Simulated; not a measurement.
# CaGa2 (P6/mmm): equation of state

How stiff is CaGa2 in PBE, and what volume does it want? The cell is scaled to several volumes.

All numbers are computed with an electronic-structure code; they aren't measurements. Logs are shortened: lines on timing, memory, paths and dates and some standing lists are left out, and cuts for length are marked.

## Step 1: Starting point

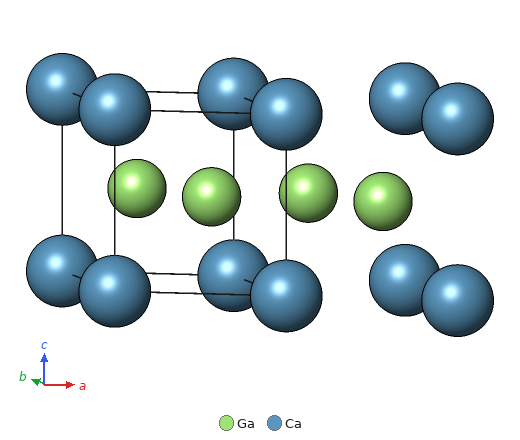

The structure, seen slightly off an axis (gallium green, calcium blue).

The cell comes from a database or a generator and needn't be the stable form of this composition.

## Step 2: Single point, PBE, 21.53 Å³/atom (volume scaled by 0.94)

input.yaml

```yaml
crystal:
  lattice:
    - [4.1523265236, 0.0, 0.0]
    - [-2.0761632618, 3.5960202543, 0.0]
    - [0.0, 0.0, 4.326252995]
  atoms:
    - { symbol: Ga, position: [0.6666666667, 0.3333333333, 0.5] }
    - { symbol: Ga, position: [0.3333333333, 0.6666666667, 0.5] }
    - { symbol: Ca, position: [0.0, 0.0, 0.0] }
hamiltonian:
  xc: pbe
  pseudopotentials: { kind: paw }
kpoints:
  mp_grid: { grid: [7, 7, 6] }
scf:
  occupations: { method: fermi_dirac, width: 0.05 }
output:
  forces: true
  stress: true
  eigenvalues: true
```

Potentials or basis: built-in PAW.

Launch:

```sh
dft run input.yaml --threads 2 --pin off --max-ram 5120MiB --backend cpu --events-out ev --progress --plain --runs-dir out
```

What it wrote:

```text
Warning: RAYON_NUM_THREADS=2 ignored (pool sized by the plan → 2); use --threads N
Engine: dft, aarch64-unknown-linux-gnu
Pseudopotentials: kind: paw
Pseudopotential: Ga, paw, valence charge 13, recommended cutoff 420 eV (normal), Ga.paw
Pseudopotential: Ca, paw, valence charge 10, recommended cutoff 420 eV (normal), Ca.paw
Functional definition: PBE
  parameter kappa = 0.804
  parameter beta = 0.06672455060314922
  exchange = pbe_x(kappa = kappa, mu = beta*pi^2/3)
  correlation = pbe_c(beta = beta)
Crystal: 3 atoms, lattice volume = 64.599 Å³
Basis set: ecut = 420 eV, 1221 PW (Γ), exchange–correlation on 60×60×60 points (8 copies of the dense FFT grid, shifted against one another)
Bands: 22, of which v1, the nominal top of the filled ones, is band 18 counted from 1 (17 counted from 0)
Symmetry: 24 space group operations
Space group: P6/mmm (ITA 191), of the structure as read, at distance tolerance 4.0e-5 Å
k-points: 32 of 294
Non-local potential: Ga, projectors of the file, l = 0: 2, l = 1: 2, l = 2: 3, l = 3: 1
Non-local potential: Ca, projectors of the file, l = 0: 3, l = 1: 2, l = 2: 2
PAW form: soft (Blöchl's): semilocal exchange-correlation on the pseudo side does not see the compensation charge
PAW one-centre angular grid: Ga, 590 points (default); XC on 64 Gauss nodes
PAW one-centre angular grid: Ca, 110 points (default); XC on 64 Gauss nodes
Initial density: superposition of atomic densities (neutral atoms: chi_scale 0, normalization atom), corrected by the library's trained network
Initial wavefunctions: pseudopotential atomic-orbital guess
Functional: x = pbe(κ = 0.804, μ = 0.2195149727645171), c = pbe(β = 0.06672455060314922)
SCF iter   1: F=—  HF=-9384.261098 eV  |F-HF|=—  |Δ(HF+E_count)|=         —  Δρ=2.42e-3  dr2=6.18e-3  ethr=1.77e-3  ⟨swp⟩=6.7  Hψ=3479  notcnv=0
preconditioner: auto → Kerker (q_TF=auto, 2.475 Å⁻¹)  [metal: Δε(μ)=0.066 eV  Ē_g=16.186 eV  σ=0.050 eV  W_gap=0.31  n_scr=20 (ndim 8)  ℏωp=26.9 eV  f_vac=0.000  D(μ)=1.80/eV (n_scr^D=8)]
SCF iter   2: F=—  HF=-9384.260457 eV  |F-HF|=—  |Δ(HF+E_count)|=   6.41e-4  Δρ=1.48e-3  dr2=2.21e-3  ethr=1.72e-5  ⟨swp⟩=1.6  Hψ=1022  notcnv=0
SCF iter   3: F=—  HF=-9384.260028 eV  |F-HF|=—  |Δ(HF+E_count)|=   4.29e-4  Δρ=5.09e-4  dr2=3.47e-4  ethr=6.15e-6  ⟨swp⟩=2.9  Hψ=1265  notcnv=0
SCF iter   4: F=—  HF=-9384.259931 eV  |F-HF|=—  |Δ(HF+E_count)|=   9.68e-5  Δρ=2.15e-4  dr2=5.97e-5  ethr=9.64e-7  ⟨swp⟩=2.0  Hψ=1149  notcnv=0
SCF iter   5: F=—  HF=-9384.259890 eV  |F-HF|=—  |Δ(HF+E_count)|=   4.09e-5  Δρ=1.14e-4  dr2=6.73e-6  ethr=1.66e-7  ⟨swp⟩=2.0  Hψ=1149  notcnv=0
SCF iter   6: F=—  HF=-9384.259891 eV  |F-HF|=—  |Δ(HF+E_count)|=   6.83e-7  Δρ=2.20e-5  dr2=5.33e-7  ethr=1.87e-8  ⟨swp⟩=2.0  Hψ=826  notcnv=0
SCF iter   7: F=-9384.259891 eV  HF=-9384.259891 eV  |F-HF|=1.69e-8  |Δ(HF+E_count)|=  3.06e-10  Δρ=5.34e-6  dr2=4.12e-8  ethr=2.78e-10  ⟨swp⟩=5.2  Hψ=3165  notcnv=0
SCF 1 converged in 7 iterations: F = -9384.259891 eV  dr2 = 4.12e-8
SCF converged after 7 iterations
Free energy (F): -9384.259891 eV
Harris-Foulkes:  -9384.259891 eV  (|F-HF|=1.69e-8)
Internal energy: -9384.245221 eV  (E = F + TS)
E sigma→0 (E₀):  -9384.252556 eV
Entropy (-TS):   -0.014669 eV (-4.890 meV/atom)
Fermi energy:    8.825986 eV
--- Per-component energies (eV) ---
  E_band       = -214.893347
  E_kinetic    = 512.349341
  E_local      = -4744.694857  (includes V_loc(G=0)·N_el)
  E_nonlocal   = 907.127682
  E_hartree    = 2138.207171
  E_xc         = -278.127684
  E_vxc        = -290.648335  (∫ρ·V_xc dr)
  E_paw        = -4829.301432  (= ΣΔE_a)
  E_vpaw       = -875.442933  (= ΣTr[D̂ρ^β])
  E_aug_tail   = -0.000229  (compensation charges beyond the density's cutoff)
  E_ewald      = -3089.805213
  E_smearing   = -0.014669  (= −TS)
  E_closure    = -0.000000  (closes the sum)
  Σ components = -9384.259891   (vs F -9384.259891, Δ=0.00e0)
--- Forces (eV/Å), atoms counted from 1 ---
  atom   1  Ga     0.00000000     0.00000000     0.00000000
  atom   2  Ga     0.00000000    -0.00000000     0.00000000
  atom   3  Ca     0.00000000    -0.00000000     0.00000000
  max |Σ_I F_I| component: 5.55e-17 eV/Å
--- Stress (GPa, compression-positive) ---
        6.326931      -0.000000       0.000000
       -0.000000       6.326931       0.000000
        0.000000       0.000000       3.132667
  P = ⅓ Tr σ = 5.2622 GPa (52.622 kbar)
--- Band table (eV; the first three rows and the last of 32) ---
  k-point 0: bands = ["-32.0433", "-13.0866", "-13.0400", "-13.0400", "-5.9224", "-5.8063", "-5.8063", "-5.7772", "-5.7772", "-5.5995", "-5.5995", "-5.4863", "-5.4863", "-5.4468", "-0.7361", "8.2607", "8.9401", "8.9401", "9.6206", "10.6503", "12.7955", "12.7955"]
  k-point 1: bands = ["-32.0429", "-13.0977", "-13.0392", "-13.0392", "-5.9200", "-5.8062", "-5.8062", "-5.7786", "-5.7786", "-5.6007", "-5.6007", "-5.4855", "-5.4855", "-5.4444", "-0.5839", "6.8974", "9.1145", "9.1145", "10.8040", "10.8513", "11.8521", "11.8521"]
  k-point 2: bands = ["-32.0422", "-13.1197", "-13.0377", "-13.0377", "-5.9151", "-5.8060", "-5.8060", "-5.7816", "-5.7816", "-5.6030", "-5.6030", "-5.4839", "-5.4839", "-5.4397", "-0.2308", "5.4362", "9.5779", "9.5779", "11.1892", "11.1892", "11.2009", "12.1143"]
  k-point 31: bands = ["-32.0371", "-13.1106", "-13.0907", "-13.0738", "-6.1020", "-5.9045", "-5.8732", "-5.8389", "-5.6746", "-5.6080", "-5.4726", "-5.4497", "-5.4381", "-5.2347", "2.1300", "3.3652", "6.2176", "7.4990", "8.3265", "12.2775", "13.0029", "13.3722"]
```

It took 1.3 s on 2 threads of Arm Neoverse V2, shared host; peak memory 0.34 GiB.

What came out:

```
Free energy            : -9384.2599 eV
Pressure               : 5.3 GPa
Band gap on the k mesh : none (metal or under the smearing width)
```

## Step 3: Single point, PBE, 21.99 Å³/atom (volume scaled by 0.96)

input.yaml: that of step 2 with these lines changed.

```diff
@@ -2,5 +2,5 @@
   lattice:
-    - [4.1523265236, 0.0, 0.0]
-    - [-2.0761632618, 3.5960202543, 0.0]
-    - [0.0, 0.0, 4.326252995]
+    - [4.1815692232, 0.0, 0.0]
+    - [-2.0907846115, 3.621345175, 0.0]
+    - [0.0, 0.0, 4.3567205692]
   atoms:
```

Potentials or basis: built-in PAW.

Launch:

```sh
dft run input.yaml --threads 2 --pin off --max-ram 5120MiB --backend cpu --events-out ev --progress --plain --runs-dir out
```

It took 1.3 s on 2 threads of Arm Neoverse V2, shared host; peak memory 0.34 GiB.

Results (log left out):

```
Free energy            : -9384.2987 eV
Pressure               : 3.8 GPa
Band gap on the k mesh : none (metal or under the smearing width)
```

## Step 4: Single point, PBE, 22.45 Å³/atom (volume scaled by 0.98)

input.yaml: that of step 3 with these lines changed.

```diff
@@ -2,5 +2,5 @@
   lattice:
-    - [4.1815692232, 0.0, 0.0]
-    - [-2.0907846115, 3.621345175, 0.0]
-    - [0.0, 0.0, 4.3567205692]
+    - [4.2104085429, 0.0, 0.0]
+    - [-2.1052042714, 3.6463207585, 0.0]
+    - [0.0, 0.0, 4.3867678674]
   atoms:
@@ -20 +20,5 @@
   eigenvalues: true
+  write_density: true
+  write_potential: true
+  elf: true
+  volumetric_format: npy
```

Launch:

```sh
dft run input.yaml --threads 2 --pin off --max-ram 5120MiB --backend cpu --events-out ev --progress --plain --runs-dir out
```

It took 1.6 s on 2 threads of Arm Neoverse V2, shared host; peak memory 0.34 GiB.

Results (log left out):

```
Free energy            : -9384.3259 eV
Pressure               : 2.5 GPa
Band gap on the k mesh : none (metal or under the smearing width)
```

## Step 5: Single point, PBE, 22.91 Å³/atom

input.yaml: that of step 4 with these lines changed.

```diff
@@ -2,5 +2,5 @@
   lattice:
-    - [4.2104085429, 0.0, 0.0]
-    - [-2.1052042714, 3.6463207585, 0.0]
-    - [0.0, 0.0, 4.3867678674]
+    - [4.2388581123, 0.0, 0.0]
+    - [-2.1194290561, 3.6709588083, 0.0]
+    - [0.0, 0.0, 4.41640909]
   atoms:
@@ -20,5 +20 @@
   eigenvalues: true
-  write_density: true
-  write_potential: true
-  elf: true
-  volumetric_format: npy
```

Launch:

```sh
dft run input.yaml --threads 2 --pin off --max-ram 5120MiB --backend cpu --events-out ev --progress --plain --runs-dir out
```

Wall time 1.2 s (2 threads of Arm Neoverse V2, shared host); peak memory 0.34 GiB.

It converged, with:

```yaml
Free_energy: -9384.3425 eV
Pressure: 1.4 GPa
Band_gap_on_the_k_mesh: none (metal or under the smearing width)
```

## Step 6: Single point, PBE, 23.37 Å³/atom (volume scaled by 1.02)

input.yaml: that of step 5 with these lines changed.

```diff
@@ -2,5 +2,5 @@
   lattice:
-    - [4.2388581123, 0.0, 0.0]
-    - [-2.1194290561, 3.6709588083, 0.0]
-    - [0.0, 0.0, 4.41640909]
+    - [4.2669308384, 0.0, 0.0]
+    - [-2.1334654192, 3.6952705023, 0.0]
+    - [0.0, 0.0, 4.4456576847]
   atoms:
@@ -20 +20,5 @@
   eigenvalues: true
+  write_density: true
+  write_potential: true
+  elf: true
+  volumetric_format: npy
```

Potentials or basis: built-in PAW.

Launch:

```sh
dft run input.yaml --threads 2 --pin off --max-ram 5120MiB --backend cpu --events-out ev --progress --plain --runs-dir out
```

Wall time 1.7 s (2 threads of Arm Neoverse V2, shared host); peak memory 0.34 GiB.

Results (log left out):

```yaml
Free_energy: -9384.3496 eV
Pressure: 0.3 GPa
Band_gap_on_the_k_mesh: none (metal or under the smearing width)
```

## Step 7: Single point, PBE, 23.82 Å³/atom (volume scaled by 1.04)

input.yaml: that of step 6 with these lines changed.

```diff
@@ -2,5 +2,5 @@
   lattice:
-    - [4.2669308384, 0.0, 0.0]
-    - [-2.1334654192, 3.6952705023, 0.0]
-    - [0.0, 0.0, 4.4456576847]
+    - [4.2946389579, 0.0, 0.0]
+    - [-2.1473194789, 3.7192664377, 0.0]
+    - [0.0, 0.0, 4.4745264007]
   atoms:
@@ -20,5 +20 @@
   eigenvalues: true
-  write_density: true
-  write_potential: true
-  elf: true
-  volumetric_format: npy
```

Launch:

```sh
dft run input.yaml --threads 2 --pin off --max-ram 5120MiB --backend cpu --events-out ev --progress --plain --runs-dir out
```

Run time: 1.4 s. Hardware: 2 threads of Arm Neoverse V2, shared host; peak memory 0.34 GiB.

It converged, with:

```yaml
Free_energy: -9384.3482 eV
Pressure: -0.6 GPa
Band_gap_on_the_k_mesh: none (metal or under the smearing width)
```

## Step 8: Single point, PBE, 24.28 Å³/atom (volume scaled by 1.06)

input.yaml: that of step 7 with these lines changed.

```diff
@@ -2,5 +2,5 @@
   lattice:
-    - [4.2946389579, 0.0, 0.0]
-    - [-2.1473194789, 3.7192664377, 0.0]
-    - [0.0, 0.0, 4.4745264007]
+    - [4.3219940837, 0.0, 0.0]
+    - [-2.1609970418, 3.7429566715, 0.0]
+    - [0.0, 0.0, 4.5030273372]
   atoms:
```

Launch:

```sh
dft run input.yaml --threads 2 --pin off --max-ram 5120MiB --backend cpu --events-out ev --progress --plain --runs-dir out
```

It took 1.4 s on 2 threads of Arm Neoverse V2, shared host; peak memory 0.34 GiB.

It converged, with:

| Property | Result |
| --- | --- |
| Free energy | -9384.3391 eV |
| Pressure | -1.5 GPa |
| Band gap on the k mesh | none (metal or under the smearing width) |

## Step 9: Equation of state, PBE

Potentials or basis: built-in PAW.

This step only gathers the single runs of the series.

What came out:

```yaml
Equilibrium_volume: 23.51 Å³/atom
Bulk_modulus_at_fixed_shape_and_positions: 49 GPa
Pressure_derivative_of_the_bulk_modulus: 4.4
```

Energy against volume, from the lowest point:
```tsv
volume (Å³/atom)	energy (meV/atom)
21.533	29.90
21.991	16.95
22.449	7.91
22.907	2.37
23.366	0.00
23.824	0.47
24.282	3.49
```

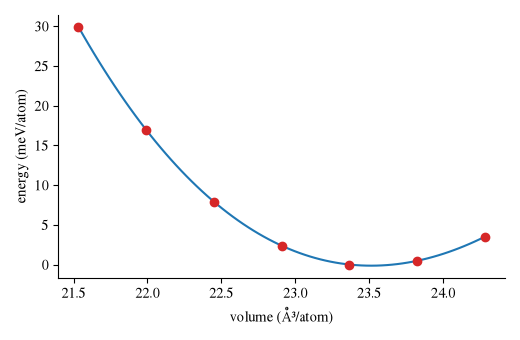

Energy against volume with the fitted curve.

Caveat: the cell was scaled at fixed shape and fractional positions, which overstates the stiffness of a crystal with free parameters, most of all of layers and chains.
